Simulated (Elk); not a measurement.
**Single-point calculation of TbSb (part 2 of 2)**

Continued. System: TbSb (Fm-3m, 2 atoms in the cell). Method: DFT, PBE, all-electron APW+lo, Dirac cores, scalar-relativistic bands with second-variational spin-orbit coupling (Elk 11.2.3 (patched build)); R·Gmax 8, 9×9×9 k-mesh. The structure derives from an entry of the Crystallography Open Database. The run did not end well. It belongs to a series of runs on one base structure; here: spin-orbit coupling on.

Geometry of the input (Å; fractional positions):
```
0.0000  3.0905  3.0905
3.0905  0.0000  3.0905
3.0905  3.0905  0.0000
Tb 0.0000  0.0000  0.0000
Sb 0.5000  0.5000  0.5000
```

**INFO.OUT, continued**
```
Charges :
 core                        :    82.00000000
 valence                     :    34.00000000
 interstitial                :    4.515933193
 muffin-tins (core leakage)
  species : 1 (Tb)
   atom 1                    :    61.81829191     (  0.8840648142E-05)
  species : 2 (Sb)
   atom 1                    :    49.66577489     (  0.8140883857E-03)
 total in muffin-tins        :    111.4840668
 total calculated charge     :    115.9986474
 total charge                :    116.0000000
 error                       :   0.1352554039E-02

Moments :
 interstitial                :   0.1622043373
 muffin-tins
  species : 1 (Tb)
   atom 1                    :    6.887620565
  species : 2 (Sb)
   atom 1                    :  -0.3228964276E-01
 total in muffin-tins        :    6.855330922
 total moment                :    7.017535259

RMS change in Kohn-Sham potential (target) :    2.542342918     (  0.1000000000E-05)
Absolute change in total energy (target)   :    1.833471781     (  0.1000000000E-04)

[... loops left out ...]

┌───────────────────┐
│ Loop number : 119 │
└───────────────────┘

Energies :
 Fermi                       :     0.23591866059614
 sum of occupied eigenvalues :     -11134.633667112
 electron kinetic            :      19658.701654011
 core electron kinetic       :      19267.249022624
 Coulomb                     :     -37433.356918087
 Coulomb potential           :     -30233.939433796
 nuclear-nuclear             :     -1648.9677946285
 electron-nuclear            :     -41366.035621405
 Hartree                     :      5581.6464979468
 Madelung                    :     -22316.387201189
 xc potential                :     -558.94239861844
 xc effective B-field        :    -0.45347654740959
 external B-field            :      0.0000000000000
 exchange                    :     -421.68714247162
 correlation                 :     -6.4979534505240
 electron entropic           :    -0.38331686255920E-02
 total energy                :     -18202.844193167
 (external B-field energy excluded from total)

Density of states at Fermi energy :    320.4254598
 (states/Hartree/unit cell)

Estimated indirect band gap :   0.1244309151E-04
 from k-point 39 to k-point 77
Estimated direct band gap   :   0.3854209521E-03
 at k-point 83

Charges :
 core                        :    82.00000000
 valence                     :    34.00000000
 interstitial                :    3.732110806
 muffin-tins (core leakage)
  species : 1 (Tb)
   atom 1                    :    63.04709398     (  0.7045811692E-05)
  species : 2 (Sb)
   atom 1                    :    49.22079521     (  0.8002774399E-03)
 total in muffin-tins        :    112.2678892
 total calculated charge     :    115.9986770
 total charge                :    116.0000000
 error                       :   0.1322986021E-02

Moments :
 interstitial                :   0.8907820614E-01
 muffin-tins
  species : 1 (Tb)
   atom 1                    :    5.771647399
  species : 2 (Sb)
   atom 1                    :  -0.2072926122E-01
 total in muffin-tins        :    5.750918138
 total moment                :    5.839996344

RMS change in Kohn-Sham potential (target) :   0.6557555309E-04 (  0.1000000000E-05)
Absolute change in total energy (target)   :   0.2527119708E-02 (  0.1000000000E-04)

┌───────────────────┐
│ Loop number : 120 │
└───────────────────┘

Reached self-consistent loops maximum

Energies :
 Fermi                       :     0.23591973164056
 sum of occupied eigenvalues :     -11134.634555965
 electron kinetic            :      19658.702498446
 core electron kinetic       :      19267.250707837
 Coulomb                     :     -37433.356011550
 Coulomb potential           :     -30233.941825263
 nuclear-nuclear             :     -1648.9677946285
 electron-nuclear            :     -41366.031407206
 Hartree                     :      5581.6431902845
 Madelung                    :     -22316.385098918
 xc potential                :     -558.94179889536
 xc effective B-field        :    -0.45345258310207
 external B-field            :      0.0000000000000
 exchange                    :     -421.68702084454
 correlation                 :     -6.4979553721873
 electron entropic           :    -0.38388792410243E-02
 total energy                :     -18202.842328200
 (external B-field energy excluded from total)

Density of states at Fermi energy :    321.2663444
 (states/Hartree/unit cell)

Estimated indirect band gap :   0.7718425267E-05
 from k-point 82 to k-point 83
Estimated direct band gap   :   0.3487801580E-03
 at k-point 49

Charges :
 core                        :    82.00000000
 valence                     :    34.00000000
 interstitial                :    3.732157423
 muffin-tins (core leakage)
  species : 1 (Tb)
   atom 1                    :    63.04703773     (  0.7045690396E-05)
  species : 2 (Sb)
   atom 1                    :    49.22080485     (  0.8002765656E-03)
 total in muffin-tins        :    112.2678426
 total calculated charge     :    115.9986773
 total charge                :    116.0000000
 error                       :   0.1322694922E-02

Moments :
 interstitial                :   0.8906359333E-01
 muffin-tins
  species : 1 (Tb)
   atom 1                    :    5.771770923
  species : 2 (Sb)
   atom 1                    :  -0.2080768685E-01
 total in muffin-tins        :    5.750963236
 total moment                :    5.840026830

┌──────────────────────────────┐
│ Self-consistent loop stopped │
└──────────────────────────────┘

Warning : core states of species 2 leak from the muffin-tin :   0.8002765656E-03

Warning : forces or DFT+U at lmaxo under 8 : 7

Wrote STATE.OUT

Warning : forces can be off the total's slope at a low rgkmax or by a GGA

Largest force by the states left out of the second variation :     0.00000000
 (Hartree/bohr; it is in the forces, without the answer of the potential: more empty states, nempty, lower it)

Forces :
 species :    1 (Tb)
  atom :    1
   Hellmann-Feynman          :    -0.00000000    0.00000000    0.00000000
   IBS                       :     0.00000000    0.00000000   -0.00000000
   total force               :     0.00000000    0.00000000    0.00000000
   total magnitude           :     0.00000000
 species :    2 (Sb)
  atom :    1
   Hellmann-Feynman          :     0.00000000    0.00000000   -0.00000000
   IBS                       :    -0.00000000   -0.00000000    0.00000000
   total force               :    -0.00000000   -0.00000000    0.00000000
   total magnitude           :     0.00000000
```

**File EVALCORE.OUT**
```
Species :    1 (Tb), atom :    1
 n =  1, l =  0, k =  1 :   -1903.589173
 n =  2, l =  0, k =  1 :   -315.1865998
 n =  2, l =  1, k =  1 :   -299.4809277
 n =  2, l =  1, k =  2 :   -272.0437595
 n =  3, l =  0, k =  1 :   -69.73662338
 n =  3, l =  1, k =  1 :   -62.91393268
 n =  3, l =  1, k =  2 :   -57.25005222
 n =  3, l =  2, k =  2 :   -45.50797729
 n =  3, l =  2, k =  3 :   -44.27259070
 n =  4, l =  0, k =  1 :   -13.61869570
 n =  4, l =  1, k =  1 :   -10.94485498
 n =  4, l =  1, k =  2 :   -9.680347712
 n =  4, l =  2, k =  2 :   -5.278458028
 n =  4, l =  2, k =  3 :   -5.049370199

Species :    2 (Sb), atom :    1
 n =  1, l =  0, k =  1 :   -1112.511419
 n =  2, l =  0, k =  1 :   -168.8597759
 n =  2, l =  1, k =  1 :   -157.9405025
 n =  2, l =  1, k =  2 :   -148.6863305
 n =  3, l =  0, k =  1 :   -32.74608218
 n =  3, l =  1, k =  1 :   -28.28419179
 n =  3, l =  1, k =  2 :   -26.57654031
 n =  3, l =  2, k =  2 :   -18.70114356
 n =  3, l =  2, k =  3 :   -18.34626462
 n =  4, l =  0, k =  1 :   -5.016620620
 n =  4, l =  1, k =  1 :   -3.508216194
 n =  4, l =  1, k =  2 :   -3.192720928
```

**File EFG.OUT**
```
(electric field gradient tensor is in Cartesian coordinates)


Species :    1 (Tb), atom :    1

 EFG tensor :
  0.2178358642     -0.2026875010E-16 -0.2392939708E-16
 -0.2026875010E-16  0.2178358642     -0.1299026962E-16
 -0.2392939708E-16 -0.1299026962E-16 -0.4356717285
 trace :   0.3552713679E-14
 eigenvalues :
 -0.4356717285      0.2178358642      0.2178358642


Species :    2 (Sb), atom :    1

 EFG tensor :
  0.2998998639E-02 -0.1596152437E-16  0.2423087418E-16
 -0.1596152437E-16  0.2998998639E-02  0.2448802052E-16
  0.2423087418E-16  0.2448802052E-16 -0.5997997278E-02
 trace :   0.5290906602E-16
 eigenvalues :
 -0.5997997278E-02  0.2998998639E-02  0.2998998639E-02
```

**File MOSSBAUER.OUT**
```
Species :    1 (Tb), atom :    1

 approximate nuclear radius :   0.9652345198E-04
 number of mesh points to nuclear radius :    550
 Thomson radius :   0.3461338044E-02
 number of mesh points to Thomson radius :    845

 Contact density :
  at nuclear center         :    3494814.864
  at nuclear surface        :    701489.0365
  average in nuclear volume :    763730.8635
  at Thomson radius         :    191989.2643
  average in Thomson volume :    235422.6279

 Contact average in nuclear volume :
  moment (mu_B) :    4.762456257
  magnetic field :  -0.1063539457E-02
   tesla :   -249.9868178

 Contact average in Thomson volume :
  moment (mu_B) :    1.430607618
  magnetic field :  -0.3194796062E-03
   tesla :   -75.09424268


Species :    2 (Sb), atom :    1

 approximate nuclear radius :   0.8886795689E-04
 number of mesh points to nuclear radius :    462
 Thomson radius :   0.2715819081E-02
 number of mesh points to Thomson radius :    706

 Contact density :
  at nuclear center         :    537340.4695
  at nuclear surface        :    210756.7634
  average in nuclear volume :    221650.2002
  at Thomson radius         :    98737.19512
  average in Thomson volume :    111302.5667

 Contact average in nuclear volume :
  moment (mu_B) :  -0.6115743317
  magnetic field :   0.1365752036E-03
   tesla :    32.10224154

 Contact average in Thomson volume :
  moment (mu_B) :  -0.3040550613
  magnetic field :   0.6790079268E-04
   tesla :    15.96020061
```

**File LSJ.OUT**
```
Expectation values are computed only over the muffin-tin

Species : 1 (Tb)
 atom : 1
  L :  -0.1928790814E-17 -0.9343618743E-18   2.125462586
  S :  -0.2075753056E-18 -0.4225840226E-16   2.888898865
  J :  -0.2136366119E-17 -0.4319276414E-16   5.014361451

Species : 2 (Sb)
 atom : 1
  L :   0.8199409857E-18 -0.1453842196E-19  0.2214225013E-02
  S :  -0.1041593905E-19  0.1668523897E-18 -0.1039811406E-01
  J :   0.8095250467E-18  0.1523139678E-18 -0.8183889048E-02
```

**File LINENGY.OUT**
```
Species : 1 (Tb), atom : 1
 APW functions :
  l = 0, energy derivative = 0 :   0.1500000000
  l = 1, energy derivative = 0 :   0.1500000000
  l = 2, energy derivative = 0 :   0.1500000000
  l = 3, energy derivative = 0 :   0.1500000000
  l = 4, energy derivative = 0 :   0.1500000000
  l = 5, energy derivative = 0 :   0.1500000000
  l = 6, energy derivative = 0 :   0.1500000000
  l = 7, energy derivative = 0 :   0.1500000000
  l = 8, energy derivative = 0 :   0.1500000000
  l = 9, energy derivative = 0 :   0.1500000000
  l = 10, energy derivative = 0 :   0.1500000000
 local-orbital functions :
  l.o. = 1, l = 0, energy derivative = 0 :   0.1500000000
  l.o. = 1, l = 0, energy derivative = 1 :   0.1500000000
  l.o. = 2, l = 1, energy derivative = 0 :   0.1500000000
  l.o. = 2, l = 1, energy derivative = 1 :   0.1500000000
  l.o. = 3, l = 2, energy derivative = 0 :   0.1500000000
  l.o. = 3, l = 2, energy derivative = 1 :   0.1500000000
  l.o. = 4, l = 3, energy derivative = 0 :   0.1500000000
  l.o. = 4, l = 3, energy derivative = 1 :   0.1500000000
  l.o. = 5, l = 3, energy derivative = 0 :   0.1500000000
  l.o. = 5, l = 3, energy derivative = 0 :   0.1680598695
  l.o. = 6, l = 0, energy derivative = 0 :   0.1500000000
  l.o. = 6, l = 0, energy derivative = 0 :   -1.405901013
  l.o. = 7, l = 1, energy derivative = 0 :   0.1500000000
  l.o. = 7, l = 1, energy derivative = 0 :  -0.5472868623
  l.o. = 8, l = 3, energy derivative = 0 :   0.1500000000
  l.o. = 8, l = 3, energy derivative = 1 :   0.1500000000
  l.o. = 8, l = 3, energy derivative = 2 :   0.1500000000

Species : 2 (Sb), atom : 1
 APW functions :
  l = 0, energy derivative = 0 :   0.1500000000
  l = 1, energy derivative = 0 :   0.1500000000
  l = 2, energy derivative = 0 :   0.1500000000
  l = 3, energy derivative = 0 :   0.1500000000
  l = 4, energy derivative = 0 :   0.1500000000
  l = 5, energy derivative = 0 :   0.1500000000
  l = 6, energy derivative = 0 :   0.1500000000
  l = 7, energy derivative = 0 :   0.1500000000
  l = 8, energy derivative = 0 :   0.1500000000
  l = 9, energy derivative = 0 :   0.1500000000
  l = 10, energy derivative = 0 :   0.1500000000
 local-orbital functions :
  l.o. = 1, l = 0, energy derivative = 0 :   0.1500000000
  l.o. = 1, l = 0, energy derivative = 1 :   0.1500000000
  l.o. = 2, l = 1, energy derivative = 0 :   0.1500000000
  l.o. = 2, l = 1, energy derivative = 1 :   0.1500000000
  l.o. = 3, l = 2, energy derivative = 0 :   0.1500000000
  l.o. = 3, l = 2, energy derivative = 1 :   0.1500000000
  l.o. = 4, l = 2, energy derivative = 0 :   0.1500000000
  l.o. = 4, l = 2, energy derivative = 0 :  -0.7826242896
  l.o. = 5, l = 0, energy derivative = 0 :   0.1500000000
  l.o. = 5, l = 0, energy derivative = 0 :   0.1703667083
```

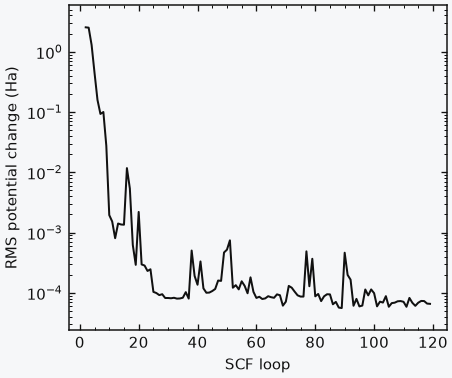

Figure 1. Convergence of the self-consistent field: RMS potential change against the SCF loop. The residual stalls near 7 × 10⁻⁵ and no longer falls.

**Outcome**

```tsv
quantity	value
outcome	not converged
space group (tolerance 0.01 Å)	Fm-3m (225)
total energy	−18202.842328 hartree
Fermi energy	0.235920 hartree
gap on the k-point mesh	none (states at the Fermi level)
wall time	63 min
peak memory	0.15 GiB
```

**Diagnosis**

The run did not converge. Its last values aren't those of a finished run. The program warns: spin-orbit splittings by the second variation are low, by 9 per cent in xenon's p shell and 22 in radon's: local-orbitals by j (lorbdm 7 and 8, zora) mend levels alone; few empty states an atom for a second variation :    10.00000000 they are its basis, with spin, DFT+U, afieldc (12 by default), in Hartree-Fock and RDMFT; 30 and more for pressures; failed to reach self-consistency after 120 loops; core states of species 2 leak from the muffin-tin; forces or DFT+U at lmaxo under 8 : 7 silicon's forces are 2 per cent off at 6: type lmaxo 8 and lmaxapw 10.
